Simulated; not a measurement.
```
CELL_PARAMETERS angstrom
2.50644 0.00000 0.00000
-1.25322 2.17064 0.00000
0.00000 0.00000 32.23370
ATOMIC_POSITIONS crystal
B 0.66667 0.33333 0.26370
N 0.33333 0.66667 0.26370
B 0.33333 0.66667 0.36634
N 0.66667 0.33333 0.36634
B 0.66667 0.33333 0.46959
N 0.33333 0.66667 0.46959
B 0.33333 0.66667 0.57299
N 0.66667 0.33333 0.57298
B 0.66667 0.33333 0.67879
N 0.33333 0.66667 0.66866
O 0.33333 0.66667 0.71727
```

The program warned that a starting moment wasn't kept; spin-polarised, but the moments vanished.

Method: DFT PBE+D3(BJ), scalar-relativistic, plane waves, PAW.

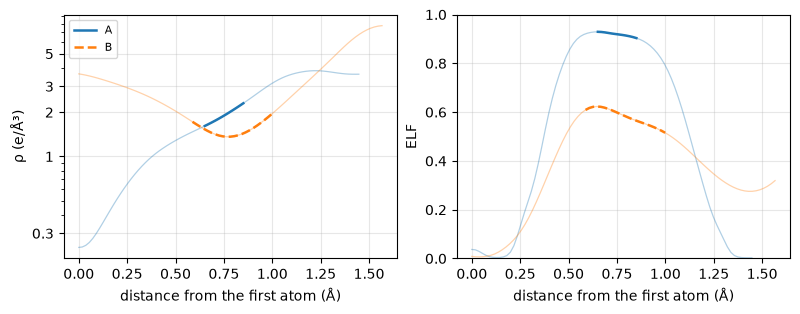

B$_{5}$N$_{5}$O (slab). Valence electron density and ELF along straight lines between neighbouring atoms. Thin, pale parts lie inside the atomic spheres.

Core electrons are frozen (PAW), and the valence fields are smoothed inside the atomic spheres.

**Which curve belongs to which contact (B–N and N–O)? The first atom named is at distance zero.**

Curve A: B–N (1.45 Å): ρ is about 1.8 e/Å³ halfway; the ELF peaks at about 0.95 between the atoms, as expected for a polar covalent bond. Curve B: N–O (1.57 Å): the density is about 1.4 e/Å³ at the midpoint; the ELF peaks at about 0.60 between the atoms.

The PBE+D3(BJ) relaxation behind this (11 atoms in its input) took 2.3 min of wall time on one thread of Intel Xeon 6975P-C (Granite Rapids), with a peak memory of 0.56 GiB. The command was `dft run input.yaml --threads 1 --pin off --max-ram 2560MiB --backend cpu --events-out ev --progress --plain --runs-dir out`. The host was shared with other jobs. The program was a development build.
